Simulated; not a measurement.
Input structure:

Space group P-3m1 (No. 164). a = 3.548 Å, b = 3.548 Å, c = 5.988 Å, α = 90.00°, β = 90.00°, γ = 120.00°
```
atom  site  symmetry       x       y       z
  Pt    1a      -3m.  0.0000  0.0000  0.0000
   S    2d       3m.  0.3333  0.6667  0.2065
```

Say what kind of structure these coordinates give.

Answer. Chemical formula PtS2. It is primitive hexagonal, space group P-3m1 (No. 164). Prototype: cadmium iodide (CdI₂, 1T) type. With Z = 1, the cell contains 1 Pt, 2 S. Each Pt is bonded to six S in a distorted octahedral arrangement at 2.39 Å. S bonds to three Pt in a trigonal pyramidal arrangement at 2.39 Å. The contacts within bonding distance build PtS2 layers parallel to (001).

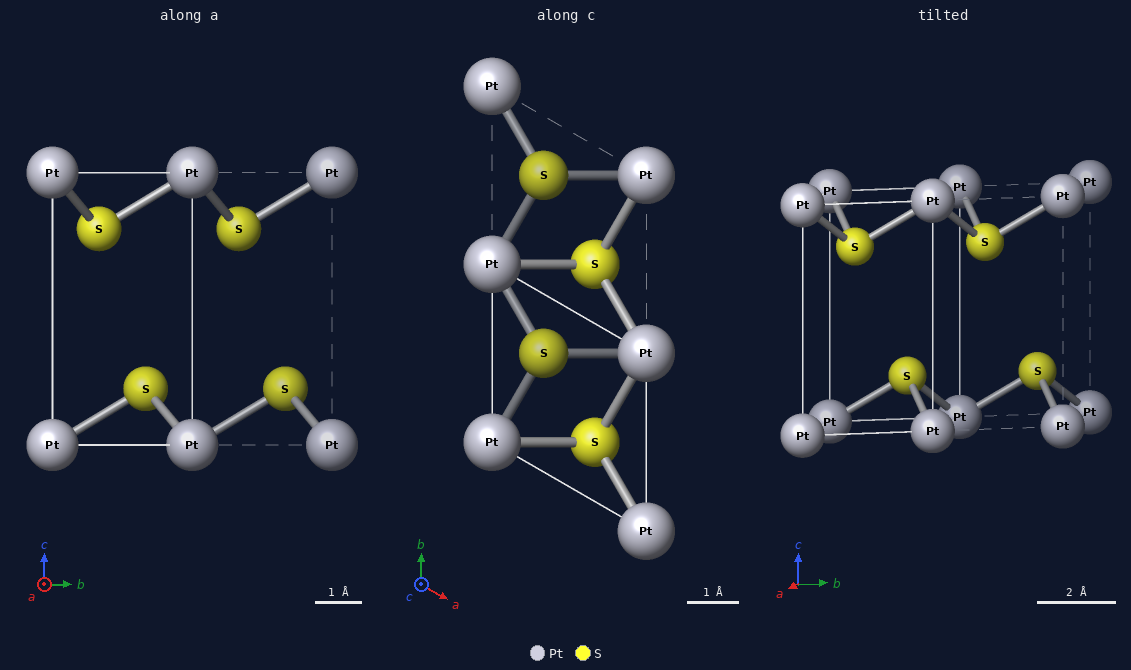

The crystal in a ball-and-stick representation, seen along the a axis, along the c axis and slightly off an axis. One conventional unit cell is drawn solid; the view covers 1×2×1 cells. Colours: platinum light grey, sulfur yellow.

The structure was taken from a structure based on an entry of the Crystallography Open Database. It was relaxed at fixed volume with the program, DFT r2SCAN, scalar-relativistic, plane waves, PAW.

Cost: the r2SCAN fixed-volume relaxation behind this (3 atoms in its input) needed 6 s of wall time on 4 threads of Arm Neoverse V2, with a peak memory of 0.53 GiB. Command: `dft run input.yaml --threads 4 --pin off --max-ram 7168MiB --backend cpu --events-out ev --progress --plain --runs-dir out`. The host was shared, so the time is rough. The program was a development build.
